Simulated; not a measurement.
System: EuAl2Ga2, space group I4/mmm (No. 139), 5 atoms in the cell, EuAl2Ga2 type.

```yaml
crystal:
  lattice:
    - [-2.14656, 2.14656, 5.51446]
    - [2.14656, -2.14656, 5.51446]
    - [2.14656, 2.14656, -5.51446]
  atoms:
    - { symbol: Al, position: [0.75000, 0.25000, 0.50000] }
    - { symbol: Al, position: [0.25000, 0.75000, 0.50000] }
    - { symbol: Eu, position: [0.00000, 0.00000, 0.00000] }
    - { symbol: Ga, position: [0.61358, 0.61358, 0.00000] }
    - { symbol: Ga, position: [0.38642, 0.38642, 0.00000] }
```

Method: DFT PBEsol, scalar-relativistic, plane waves, PAW, spin-polarised, 10×10×10 k mesh, 420 eV cutoff, Gaussian smearing of 0.05 eV.

How will the Eu f shell be filled?

Counting eigenvalues over 0.6 as filled, Eu has 7 filled f states (f⁷), 7 up and 0 down; the eigenvalues sum to 6.8.

Spin-orbit coupling is left out, which matters for Eu. Open shells can settle in several states, and this one need not be the lowest.

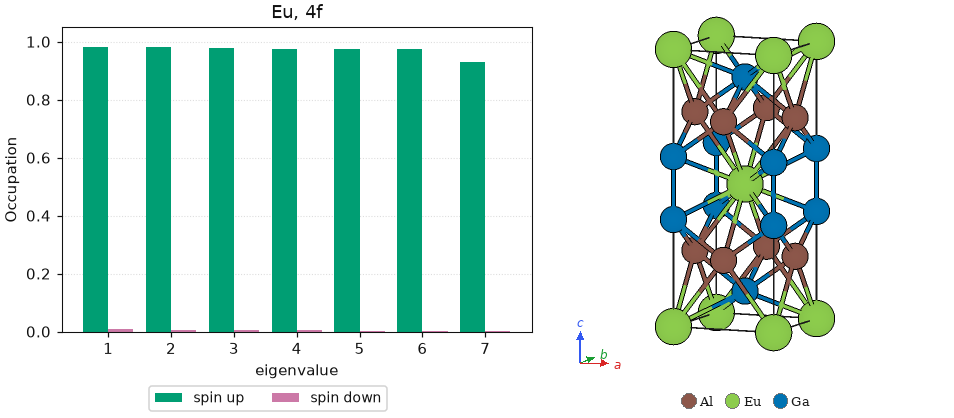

Eigenvalues of the local occupation matrix of the f shell (Löwdin-orthogonalised atomic projectors). The structure is drawn too.

The PBEsol single point behind this (5 atoms in its input) needed 9.2 s of wall time on 4 threads of Intel Xeon 6975P-C (Granite Rapids), with a peak memory of 0.82 GiB. Command: `dft run input.yaml --threads 4 --pin off --max-ram 7168MiB --backend cpu --events-out ev --progress --plain --runs-dir out`. The host was shared, so the time is rough. The program was a development build.
